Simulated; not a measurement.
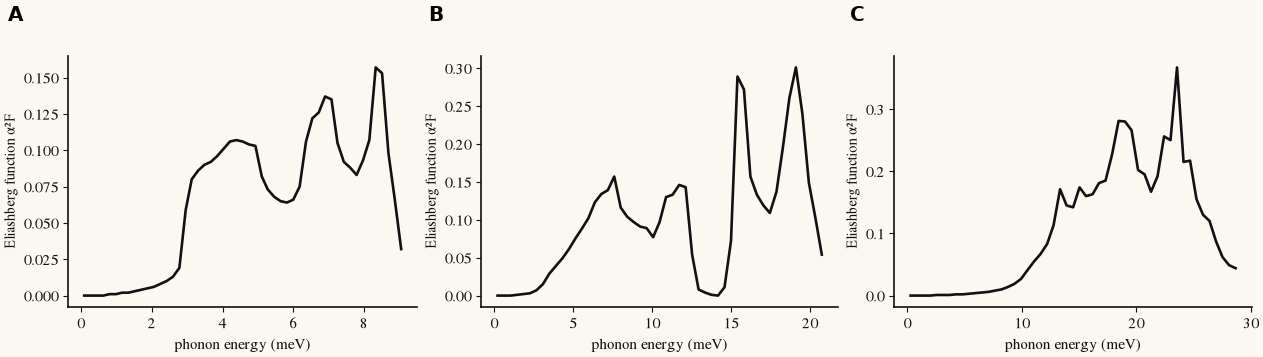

Each panel shows the Eliashberg function α²F against phonon energy for one of these solids: Ba, Im-3m (No. 229), 63.3 Å³/atom; NbPd₂, Immm (No. 71), 15.9 Å³/atom; ZnAg, Pm-3m (No. 221), 16.1 Å³/atom.

Method: plane-wave density functional theory, PAW datasets, Methfessel-Paxton smearing 0.2 eV: Eliashberg function alpha2F from a displaced supercell, averaged over each step of the axis. Level: PBE, no spin polarisation.

Which panel belongs to which solid?

A is Ba (Eliashberg function α²F from 0.000 to 0.157); B is ZnAg (Eliashberg function α²F from 0.000 to 0.301); C is NbPd₂ (Eliashberg function α²F from 0.000 to 0.367).

For Ba, limits of the calculation: no spin-orbit coupling, which matters for these elements; not converged in the fine mesh; small supercell, couplings not converged in it.

For NbPd₂, limits of the calculation: not converged in the fine mesh; small supercell, couplings not converged in it.

For ZnAg, limits of the calculation: not converged in the fine mesh; small supercell, couplings not converged in it.

Timing: 3 timed runs behind this (PBE phonon) needed 49 s to 23 min of wall time each, on 8 threads of AMD EPYC 7B13 (Zen 3) or Arm Neoverse V1. Launch command: `dft run input.yaml --threads 8 --pin off --max-ram 15360MiB --backend cpu --events-out ev --progress --plain --runs-dir out`. The hosts were shared, and the program was a development build.
